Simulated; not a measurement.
Field-gradient calculation of LaIn$_{15}$O$_{24}$ (charge +1) (part 3 of 3)

Continued. System: LaIn$_{15}$O$_{24}$ (defect cell, 40 atoms in the cell, total charge +1). Method: DFT, PBE, plane waves, PAW, no spin polarisation; cutoff 420 eV, 3×3×3 k-mesh, Fermi–Dirac smearing of 0.01 eV. The structure derives from an entry of the Crystallography Open Database.

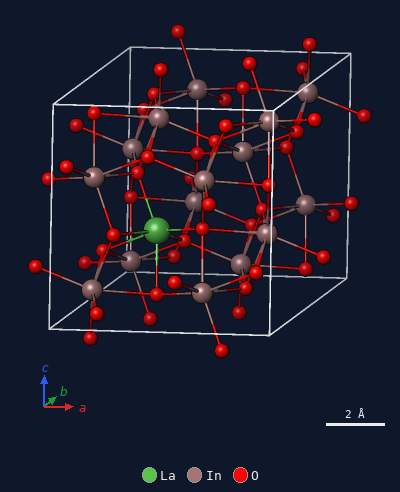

The structure (ball-and-stick view of the cell of the calculation, seen slightly off an axis; bonded neighbours outside the cell are drawn too).

## The program's output, continued
```
  k-point 2: bands = ["-19.0666", "-8.6773", "-8.6002", "-8.4517", "-8.1584", "-7.9251", "-7.8482", "-7.7957", "-7.7350", "-7.6929", "-7.5827", "-7.5366", "-7.5119", "-7.4685", "-7.4351", "-7.4057", "-7.3837", "-7.3552", "-7.3360", "-7.3065", "-7.2657", "-7.2360", "-7.2081", "-7.1781", "-7.1666", "-3.2860", "-3.2188", "-3.1943", "-3.0759", "-3.0319", "-3.0070", "-2.9943", "-2.9779", "-2.9728", "-2.9553", "-2.9403", "-2.9337", "-2.9162", "-2.9109", "-2.8955",
      "-2.8921", "-2.8785", "-2.8763", "-2.8642", "-2.8573", "-2.8515", "-2.8438", "-2.8285", "-2.8233", "-2.8062", "-2.7933", "-2.7897", "-2.7784", "-2.7730", "-2.7561", "-2.7412", "-2.7294", "-2.7151", "-2.7003", "-2.6865", "-2.6767", "-2.6675", "-2.6610", "-2.6559", "-2.6505", "-2.6398", "-2.6270", "-2.6081", "-2.5968", "-2.5887", "-2.5739", "-2.5680", "-2.5567", "-2.5399", "-2.5289", "-2.5175", "-2.5046", "-2.4953", "-2.4781", "-2.4621",
      "-2.4510", "-2.4343", "-2.4193", "-2.3975", "-2.3919", "-2.3873", "-2.3568", "-2.3471", "-2.3154", "-2.3115", "-2.2624", "-2.1984", "-2.1282", "-2.0013", "-1.9381", "-1.8738", "-1.7967", "-1.6321", "-1.5878", "-1.4845", "-1.4321", "-1.4163", "-1.2413", "3.6685", "3.9858", "4.1163", "4.2083", "4.3709", "4.5426", "4.7276", "4.8683", "4.9427", "4.9716", "5.1518", "5.1754", "5.2366", "5.5643", "5.7453", "5.8463", "5.9363",
      "5.9870", "6.0576", "6.1299", "6.2293", "6.3014", "6.3920", "6.4423", "6.5363", "6.6516", "6.7644", "6.8109", "6.8702", "6.9191", "7.0787", "7.1369", "7.1670", "7.2131", "7.3455", "7.4119", "7.4896", "7.5401", "7.6115", "7.7408", "7.7844", "7.8834", "7.9456", "8.0510", "8.0853", "8.1603", "8.2274", "8.3175", "8.3480", "8.4001", "8.4628", "8.5022", "8.5485", "8.5819", "8.6434", "8.7054", "8.7602",
      "8.7949", "8.8208", "8.8594", "8.8843", "8.9230", "8.9725", "9.0054", "9.0425", "9.0806", "9.1144", "9.1349", "9.2178", "9.2490", "9.3206", "9.3906", "11.8064", "13.3259", "14.5633", "14.7344", "14.8952", "14.9878", "15.0952", "15.2032", "15.2903", "15.3757", "15.4372", "15.4784", "15.5285", "15.8452", "16.2260", "16.2875", "16.4393", "16.5147", "16.5352", "16.6421", "16.6834", "16.7840", "16.8086", "16.8701", "17.0092",
      "17.1440", "17.2293", "17.3516", "17.3715", "17.5535", "17.6834", "17.8703", "18.1277", "18.2265", "18.3268", "18.5422", "18.8131", "18.9346", "19.1495", "19.3768"]
  k-point 13: bands = ["-19.0664", "-8.6774", "-8.6668", "-8.5182", "-7.9539", "-7.8283", "-7.8066", "-7.7352", "-7.7144", "-7.6963", "-7.6053", "-7.5639", "-7.5158", "-7.4528", "-7.4311", "-7.4284", "-7.3788", "-7.3631", "-7.3507", "-7.3306", "-7.3129", "-7.2880", "-7.2734", "-7.2257", "-7.2053", "-3.3283", "-3.2907", "-3.2661", "-3.0311", "-3.0230", "-3.0023", "-2.9777", "-2.9625", "-2.9546", "-2.9439", "-2.9351", "-2.9213", "-2.9086", "-2.8966", "-2.8888",
      "-2.8798", "-2.8727", "-2.8623", "-2.8548", "-2.8505", "-2.8320", "-2.8270", "-2.8175", "-2.8059", "-2.7966", "-2.7885", "-2.7736", "-2.7585", "-2.7558", "-2.7490", "-2.7408", "-2.7330", "-2.7213", "-2.7154", "-2.7034", "-2.6939", "-2.6860", "-2.6679", "-2.6578", "-2.6482", "-2.6363", "-2.6202", "-2.6146", "-2.6042", "-2.5995", "-2.5779", "-2.5704", "-2.5536", "-2.5435", "-2.5275", "-2.5062", "-2.4995", "-2.4912", "-2.4810", "-2.4737",
      "-2.4446", "-2.4294", "-2.4157", "-2.3955", "-2.3788", "-2.3619", "-2.3350", "-2.3063", "-2.2571", "-2.2063", "-2.1669", "-2.1379", "-2.0961", "-2.0557", "-1.9776", "-1.8893", "-1.8440", "-1.7430", "-1.6629", "-1.6359", "-1.3998", "-1.3282", "-1.2983", "3.8928", "4.1078", "4.1842", "4.2259", "4.3104", "4.4195", "4.4447", "4.5232", "4.6398", "4.6823", "5.0054", "5.1531", "5.3050", "5.5315", "5.6489", "5.9404", "5.9977",
      "6.1070", "6.2142", "6.2472", "6.3071", "6.4111", "6.4417", "6.5482", "6.6017", "6.6877", "6.8546", "6.9189", "6.9539", "7.0951", "7.1317", "7.2067", "7.2918", "7.3562", "7.4715", "7.4908", "7.5572", "7.5886", "7.6532", "7.7369", "7.7841", "7.8390", "7.9128", "7.9998", "8.0472", "8.1214", "8.1700", "8.2278", "8.3007", "8.3427", "8.3907", "8.4586", "8.4909", "8.5419", "8.5813", "8.6108", "8.6620",
      "8.7069", "8.7454", "8.7706", "8.8391", "8.8791", "8.9088", "8.9859", "9.0205", "9.0699", "9.1316", "9.1589", "9.1812", "9.2554", "9.4259", "9.4612", "12.9531", "13.7169", "13.9268", "14.0403", "14.3747", "14.7835", "14.8343", "15.1429", "15.1752", "15.2436", "15.3143", "15.3933", "15.5456", "15.9550", "16.1935", "16.2876", "16.4896", "16.4977", "16.5511", "16.6760", "16.8241", "16.8416", "16.8971", "16.9900", "17.1516",
      "17.1903", "17.3261", "17.4455", "17.5658", "17.7430", "17.8353", "18.0198", "18.1986", "18.4064", "18.5029", "18.6247", "18.7564", "18.9039", "19.1208", "19.2440"]
--- Löwdin populations: 40 sites ---
  site symbol       q [e]
     0     La     10.2847
     1     In     11.7973
     2     In     11.7973
     3     In     11.7973
     4     In     11.7944
     5     In     11.8056
     6     In     11.8056
     7     In     11.8056
     8     In     11.8062
     9     In     11.7997
    10     In     11.7997
    11     In     11.7997
    12     In     11.7978
    13     In     11.8096
    14     In     11.8096
    15     In     11.8096
    16      O      6.7286
    17      O      6.7281
    18      O      6.6248
    19      O      6.7281
    20      O      6.7286
    21      O      6.6248
    22      O      6.7281
    23      O      6.7281
    24      O      6.7286
    25      O      6.7281
    26      O      6.7281
    27      O      6.6248
    28      O      6.5691
    29      O      6.7248
    30      O      6.7277
    31      O      6.7261
    32      O      6.5691
    33      O      6.7277
    34      O      6.7261
    35      O      6.7248
    36      O      6.5691
    37      O      6.7261
    38      O      6.7248
    39      O      6.7277
  spilling = 0.002889 (of n_electrons = 349.000000)
```

## File populations.tsv
```
# site	symbol	l	j	q
# orbitals = lowdin
# n_electrons = 349.000000
# spilling = 0.002889
# projection_atom_La: [Kr 4d10] 4f0 5s2 5p6 5d1 6s2
0	La	0_5S	-	1.842687
0	La	0_6S	-	0.291999
0	La	1_5P	-	5.795108
0	La	2_5D	-	1.859238
0	La	3_4F	-	0.495680
1	In	0_5S	-	0.672856
1	In	1_5P	-	1.138015
1	In	2_4D	-	9.986422
2	In	0_5S	-	0.672856
2	In	1_5P	-	1.138015
2	In	2_4D	-	9.986422
3	In	0_5S	-	0.672856
3	In	1_5P	-	1.138015
3	In	2_4D	-	9.986422
4	In	0_5S	-	0.666198
4	In	1_5P	-	1.143923
4	In	2_4D	-	9.984291
5	In	0_5S	-	0.672951
5	In	1_5P	-	1.147210
5	In	2_4D	-	9.985465
6	In	0_5S	-	0.672951
6	In	1_5P	-	1.147210
6	In	2_4D	-	9.985465
7	In	0_5S	-	0.672951
7	In	1_5P	-	1.147210
7	In	2_4D	-	9.985465
8	In	0_5S	-	0.675413
8	In	1_5P	-	1.144299
8	In	2_4D	-	9.986450
9	In	0_5S	-	0.666560
9	In	1_5P	-	1.147700
9	In	2_4D	-	9.985455
10	In	0_5S	-	0.666560
10	In	1_5P	-	1.147700
10	In	2_4D	-	9.985455
11	In	0_5S	-	0.666560
11	In	1_5P	-	1.147700
11	In	2_4D	-	9.985455
12	In	0_5S	-	0.673205
12	In	1_5P	-	1.138062
12	In	2_4D	-	9.986518
13	In	0_5S	-	0.674708
13	In	1_5P	-	1.149894
13	In	2_4D	-	9.984965
14	In	0_5S	-	0.674708
14	In	1_5P	-	1.149894
14	In	2_4D	-	9.984965
15	In	0_5S	-	0.674708
15	In	1_5P	-	1.149894
15	In	2_4D	-	9.984965
16	O	0_2S	-	1.717871
16	O	1_2P	-	5.010768
17	O	0_2S	-	1.717862
17	O	1_2P	-	5.010210
18	O	0_2S	-	1.691363
18	O	1_2P	-	4.933452
19	O	0_2S	-	1.717582
19	O	1_2P	-	5.010527
20	O	0_2S	-	1.717871
20	O	1_2P	-	5.010768
21	O	0_2S	-	1.691363
21	O	1_2P	-	4.933452
22	O	0_2S	-	1.717582
22	O	1_2P	-	5.010527
23	O	0_2S	-	1.717862
23	O	1_2P	-	5.010209
24	O	0_2S	-	1.717871
24	O	1_2P	-	5.010768
25	O	0_2S	-	1.717582
25	O	1_2P	-	5.010527
26	O	0_2S	-	1.717862
26	O	1_2P	-	5.010209
27	O	0_2S	-	1.691363
27	O	1_2P	-	4.933452
28	O	0_2S	-	1.689213
28	O	1_2P	-	4.879856
29	O	0_2S	-	1.718535
29	O	1_2P	-	5.006291
30	O	0_2S	-	1.717743
30	O	1_2P	-	5.009954
31	O	0_2S	-	1.718561
31	O	1_2P	-	5.007588
32	O	0_2S	-	1.689213
32	O	1_2P	-	4.879856
33	O	0_2S	-	1.717743
33	O	1_2P	-	5.009954
34	O	0_2S	-	1.718561
34	O	1_2P	-	5.007588
35	O	0_2S	-	1.718535
35	O	1_2P	-	5.006291
36	O	0_2S	-	1.689213
36	O	1_2P	-	4.879856
37	O	0_2S	-	1.718561
37	O	1_2P	-	5.007588
38	O	0_2S	-	1.718535
38	O	1_2P	-	5.006291
39	O	0_2S	-	1.717743
39	O	1_2P	-	5.009954
```

## File rho_z.tsv
```
# z_ang	rho[e/angstrom^3]
# format = dft-planar-average/11
# lattice	-5.487000000	-3.167920927	4.836666667
# lattice	5.487000000	-3.167920927	4.836666667
# lattice	0.000000000	6.335841854	4.836666667
# sites	40
# site	57	0.000000000	0.000000000	5.184568100
# site	49	0.000000000	-3.167920927	10.021234767
# site	49	-2.743500000	1.583960463	10.021234767
# site	49	2.743500000	1.583960463	10.021234767
# site	49	0.000000000	0.000000000	2.070431900
# site	49	0.000000000	-3.167920927	6.907098567
# site	49	-2.743500000	1.583960463	6.907098567
# site	49	2.743500000	1.583960463	6.907098567
# site	49	0.000000000	0.000000000	9.325431900
# site	49	0.000000000	3.167920927	4.488765233
# site	49	2.743500000	-1.583960463	4.488765233
# site	49	-2.743500000	-1.583960463	4.488765233
# site	49	0.000000000	0.000000000	12.439568100
# site	49	0.000000000	3.167920927	7.602901433
# site	49	2.743500000	-1.583960463	7.602901433
# site	49	-2.743500000	-1.583960463	7.602901433
# site	8	-1.108374000	1.583960463	8.464166667
# site	8	4.378626000	1.583960463	8.464166667
# site	8	1.635126000	0.000000000	3.627500000
# site	8	1.635126000	-3.167920927	8.464166667
# site	8	-0.817563000	-1.751860273	8.464166667
# site	8	-0.817563000	1.416060654	3.627500000
# site	8	1.925937000	3.000021118	8.464166667
# site	8	-3.561063000	3.000021118	8.464166667
# site	8	1.925937000	0.167899809	8.464166667
# site	8	-3.561063000	0.167899809	8.464166667
# site	8	-0.817563000	-4.583981581	8.464166667
# site	8	-0.817563000	-1.416060654	3.627500000
# site	8	1.108374000	-1.583960463	6.045833333
# site	8	-4.378626000	-1.583960463	6.045833333
# site	8	-1.635126000	0.000000000	10.882500000
# site	8	-1.635126000	3.167920927	6.045833333
# site	8	0.817563000	1.751860273	6.045833333
# site	8	0.817563000	-1.416060654	10.882500000
# site	8	-1.925937000	-3.000021118	6.045833333
# site	8	3.561063000	-3.000021118	6.045833333
# site	8	-1.925937000	-0.167899809	6.045833333
# site	8	3.561063000	-0.167899809	6.045833333
# site	8	0.817563000	4.583981581	6.045833333
# site	8	0.817563000	1.416060654	10.882500000
0.000000	1.965553e-1
0.147610	2.206589e-1
0.295221	3.014121e-1
0.442831	4.494526e-1
0.590442	6.504615e-1
0.738052	8.620916e-1
0.885662	1.029804e0
1.033273	1.100187e0
1.180883	1.050825e0
1.328494	9.171630e-1
1.476104	7.748714e-1
1.623714	6.828278e-1
1.771325	6.481389e-1
1.918935	6.443294e-1
2.066546	6.484555e-1
2.214156	6.534044e-1
2.361767	6.730120e-1
2.509377	7.355541e-1
2.656987	8.457486e-1
2.804598	9.611178e-1
2.952208	1.017018e0
3.099819	9.747093e-1
3.247429	8.410753e-1
3.395039	6.546635e-1
3.542650	4.646033e-1
3.690260	3.161310e-1
3.837871	2.302664e-1
3.985481	2.016818e-1
4.133091	2.236359e-1
4.280702	3.039583e-1
4.428312	4.524008e-1
4.575923	6.535318e-1
4.723533	8.639997e-1
4.871143	1.029766e0
5.018754	1.098867e0
5.166364	1.049051e0
5.313975	9.150701e-1
5.461585	7.720738e-1
5.609196	6.783564e-1
5.756806	6.403357e-1
5.904416	6.314553e-1
6.052027	6.316438e-1
6.199637	6.407271e-1
6.347248	6.786717e-1
6.494858	7.722298e-1
6.642468	9.151174e-1
6.790079	1.049074e0
6.937689	1.099013e0
7.085300	1.029664e0
7.232910	8.626085e-1
7.380520	6.508796e-1
7.528131	4.496989e-1
7.675741	3.016347e-1
7.823352	2.207987e-1
```

## File v_z.tsv
```
# z_ang	v_es[eV]	v_tot[eV]
# format = dft-planar-average/11
# xc	pbe
# density_cutoff_ev	1680
# datasets	La=:simpson_from_first_knot:soft	In=:simpson_from_first_knot:soft	O=:simpson_from_first_knot:soft
# lattice	-5.487000000	-3.167920927	4.836666667
# lattice	5.487000000	-3.167920927	4.836666667
# lattice	0.000000000	6.335841854	4.836666667
# sites	40
# site	57	0.000000000	0.000000000	5.184568100
# site	49	0.000000000	-3.167920927	10.021234767
# site	49	-2.743500000	1.583960463	10.021234767
# site	49	2.743500000	1.583960463	10.021234767
# site	49	0.000000000	0.000000000	2.070431900
# site	49	0.000000000	-3.167920927	6.907098567
# site	49	-2.743500000	1.583960463	6.907098567
# site	49	2.743500000	1.583960463	6.907098567
# site	49	0.000000000	0.000000000	9.325431900
# site	49	0.000000000	3.167920927	4.488765233
# site	49	2.743500000	-1.583960463	4.488765233
# site	49	-2.743500000	-1.583960463	4.488765233
# site	49	0.000000000	0.000000000	12.439568100
# site	49	0.000000000	3.167920927	7.602901433
# site	49	2.743500000	-1.583960463	7.602901433
# site	49	-2.743500000	-1.583960463	7.602901433
# site	8	-1.108374000	1.583960463	8.464166667
# site	8	4.378626000	1.583960463	8.464166667
# site	8	1.635126000	0.000000000	3.627500000
# site	8	1.635126000	-3.167920927	8.464166667
# site	8	-0.817563000	-1.751860273	8.464166667
# site	8	-0.817563000	1.416060654	3.627500000
# site	8	1.925937000	3.000021118	8.464166667
# site	8	-3.561063000	3.000021118	8.464166667
# site	8	1.925937000	0.167899809	8.464166667
# site	8	-3.561063000	0.167899809	8.464166667
# site	8	-0.817563000	-4.583981581	8.464166667
# site	8	-0.817563000	-1.416060654	3.627500000
# site	8	1.108374000	-1.583960463	6.045833333
# site	8	-4.378626000	-1.583960463	6.045833333
# site	8	-1.635126000	0.000000000	10.882500000
# site	8	-1.635126000	3.167920927	6.045833333
# site	8	0.817563000	1.751860273	6.045833333
# site	8	0.817563000	-1.416060654	10.882500000
# site	8	-1.925937000	-3.000021118	6.045833333
# site	8	3.561063000	-3.000021118	6.045833333
# site	8	-1.925937000	-0.167899809	6.045833333
# site	8	3.561063000	-0.167899809	6.045833333
# site	8	0.817563000	4.583981581	6.045833333
# site	8	0.817563000	1.416060654	10.882500000
0.000000	1.205733e1	3.813294e0
0.147610	1.145288e1	3.015793e0
0.295221	9.669247e0	6.779314e-1
0.442831	7.368606e0	-2.447485e0
0.590442	5.187731e0	-5.550861e0
0.738052	3.531423e0	-8.046580e0
0.885662	2.712767e0	-9.497401e0
1.033273	2.689028e0	-9.881686e0
1.180883	3.270741e0	-9.404024e0
1.328494	3.992881e0	-8.575459e0
1.476104	4.318377e0	-7.986588e0
1.623714	4.218405e0	-7.719510e0
1.771325	4.132044e0	-7.431130e0
1.918935	4.126155e0	-7.193446e0
2.066546	4.030579e0	-7.306186e0
2.214156	3.859221e0	-7.744108e0
2.361767	3.825815e0	-8.147360e0
2.509377	3.894317e0	-8.415817e0
2.656987	3.596576e0	-8.941904e0
2.804598	2.897253e0	-9.732809e0
2.952208	2.275311e0	-1.026383e1
3.099819	2.207780e0	-1.001164e1
3.247429	2.944214e0	-8.701558e0
3.395039	4.575983e0	-6.286428e0
3.542650	6.797832e0	-3.177093e0
3.690260	9.172327e0	2.602015e-2
3.837871	1.103253e1	2.480981e0
3.985481	1.171028e1	3.405286e0
4.133091	1.119903e1	2.736973e0
4.280702	9.495831e0	4.932232e-1
4.428312	7.265799e0	-2.564287e0
4.575923	5.143808e0	-5.612096e0
4.723533	3.534965e0	-8.056947e0
4.871143	2.756457e0	-9.460689e0
5.018754	2.772830e0	-9.796873e0
5.166364	3.399525e0	-9.268048e0
5.313975	4.173547e0	-8.382166e0
5.461585	4.559299e0	-7.722386e0
5.609196	4.530754e0	-7.357902e0
5.756806	4.532570e0	-6.939860e0
5.904416	4.625877e0	-6.562179e0
6.052027	4.635679e0	-6.553054e0
6.199637	4.561402e0	-6.912758e0
6.347248	4.577074e0	-7.313096e0
6.494858	4.622002e0	-7.659034e0
6.642468	4.251892e0	-8.300428e0
6.790079	3.493418e0	-9.167682e0
6.937689	2.881997e0	-9.678108e0
7.085300	2.880575e0	-9.323555e0
7.232910	3.674656e0	-7.902285e0
7.380520	5.304710e0	-5.436687e0
7.528131	7.457642e0	-2.362747e0
7.675741	9.729360e0	7.340184e-1
7.823352	1.148319e1	3.043442e0
```

## Results in brief

```json
{"quantity": "outcome", "value": "converged"}
{"quantity": "electrons treated", "value": "349"}
{"quantity": "free energy", "value": "−103848.8685 eV"}
{"quantity": "Fermi energy", "value": "9.438 eV"}
{"quantity": "pressure", "value": "13.96 GPa"}
{"quantity": "field gradient V_zz (10²¹ V/m²)", "value": "La −10.93, In 4.80, In 4.80, In 4.80, In 4.93, In 4.80, In 4.80, In 4.80 (the first 8 of 40 sites)"}
{"quantity": "largest force (length of the vector)", "value": "2.974 eV/Å"}
{"quantity": "hardware", "value": "1 thread of Intel Xeon @ 2.50GHz (Skylake/Cascade Lake), 160 GiB of memory available, shared host"}
{"quantity": "wall time", "value": "6.9 min"}
{"quantity": "peak memory", "value": "1.7 GiB"}
```

## Notes

Settings chosen away from the usual ones: total_charge = 1, crystal.symmetry = {"detect": false}. Warnings of the run: the field gradients leave out spin–orbit coupling. The cell holds an odd number of electrons but the run has no spin polarisation, so it comes out as a metal.
